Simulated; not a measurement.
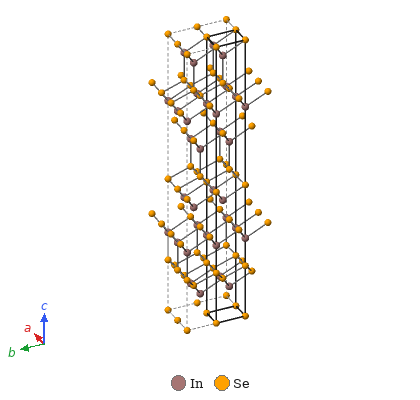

In₂Se₃, space group R3m (No. 160), a = 4.050 Å, b = 4.050 Å, c = 28.770 Å, α = 90.00°, β = 90.00°, γ = 120.00°. Origin: a calculation's input that goes back to an entry of the Crystallography Open Database (an earlier step may have relaxed or displaced it). Forms under 0.4 % of the area are left out. Forms are taken in the Laue class: a face and its opposite count as one form.

What shape follows from the Bravais–Friedel–Donnay–Harker rule?

The forms computed, by share of the surface:

| form | faces | d (Å) | share of area (%) |
| --- | --- | --- | --- |
| {003} | 2 | 9.590 | 55.9 |
| {101} | 6 | 3.482 | 29.6 |
| {012} | 6 | 3.408 | 14.5 |

The crystal is plate-like. Widths along a, b and c stand as 1.00 : 1.00 : 0.31.

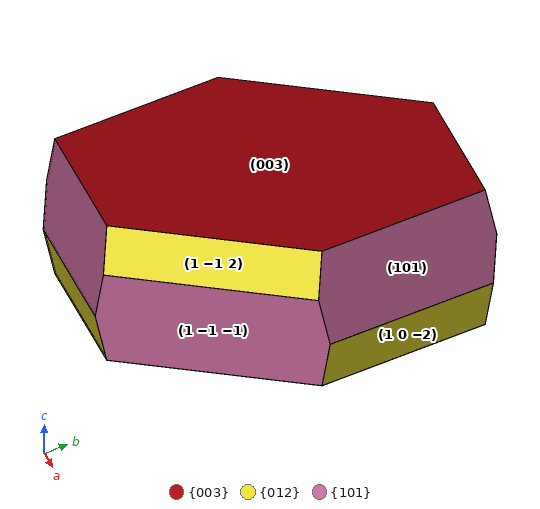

The computed shape, faces indexed. The rule is geometric and ignores bonding and growth conditions.

Time and hardware: the PBEsol single point behind this (5 atoms in its input) was stopped at its time limit after 37 s of wall time on one thread (processor not recorded). The program was a development build.
